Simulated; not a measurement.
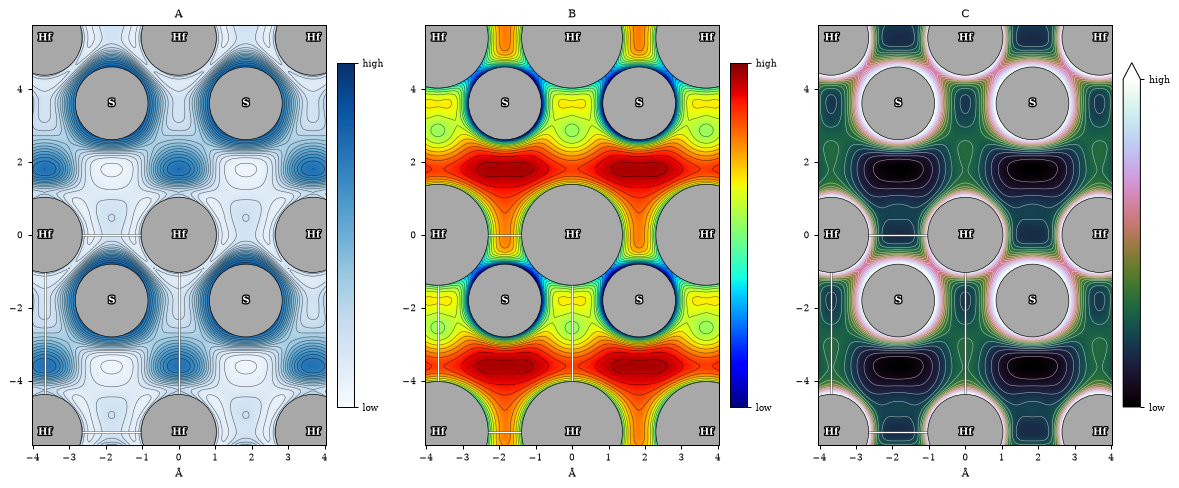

HfS: 3 fields on the (110) plane of the conventional cell, with unlabelled colour scales. Grey discs cover the atomic cores.

Space group P-6m2; a cell that goes back to a database of computed crystals (as listed there, or changed since), not necessarily the ambient phase; computed pressure about 11 GPa in this cell; PAW files of the earlier set (soft_1).

All numbers below come from DFT PBEsol, scalar-relativistic, plane waves, PAW.

> Which field does each panel show? The fields are: electron localisation function, electrostatic potential energy of an electron and valence pseudo-density.

Panel A: electron localisation function. Panel B: electrostatic potential energy of an electron (low next to the atoms, rising into the space between them). Panel C: valence pseudo-density. From the grid: Hf–S (2.58 Å): ρ at the midpoint is about 0.39 e/Å³; the ELF peaks at about 0.85 in the valence shell of S, 0.8 Å from its nucleus, and is about 0.25 at the midpoint: no shared electron pair shows on this line.

Timing: the PBEsol single point behind this (2 atoms in its input) took 15 s (wall time) on one thread of Arm Neoverse V2, with a peak memory of 0.4 GiB. Launch command: `dft run input.yaml --threads 1 --pin off --max-ram 2048MiB --backend cpu --events-out ev --progress --plain --runs-dir out`. The host was shared, and the program was a development build.
